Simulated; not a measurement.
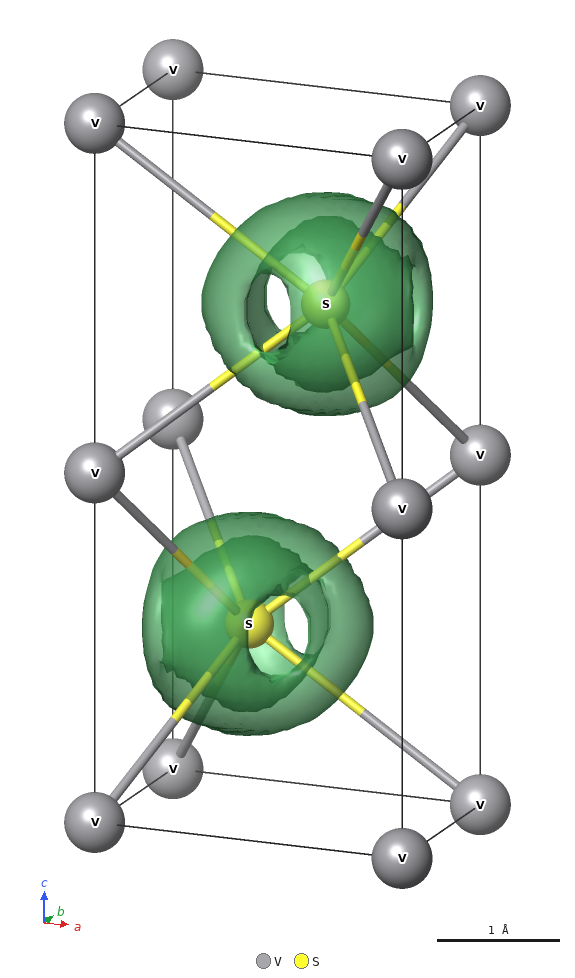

*VS. Isosurface of the ELF at 0.8 (green), seen slightly off an axis. Core shells and regions of very low density are left out. Sticks mark near contacts.*

Space group P6₃/mmc; computed pressure about −6 GPa in this cell; computed without spin polarisation.

Level of theory: DFT, PBE, PAW, plane waves, scalar-relativistic.

Describe the localisation domains.

The ELF exceeds this value in two regions wrapped around S (the valence shell of each), counted in one cell of 4 atoms. Any copies at cell faces, edges or corners count once. Profiles from the grid: V–S (2.42 Å): the ELF peaks at about 0.85 in the valence shell of S, 0.8 Å from its nucleus, and is about 0.40 at the midpoint.

Does the calculation make it a metal, or give it a gap?

It has no gap at the Fermi level in this calculation; for some compounds with open d or f shells that is a failure of the functional, or of the magnetic order tried, and not a property.

The run behind this (4 atoms in its input) took 1.1 s (wall time) on 2 threads of Arm Neoverse V2, with a peak memory of 0.33 GiB. The host was shared, so the time is rough. The program was a development build.
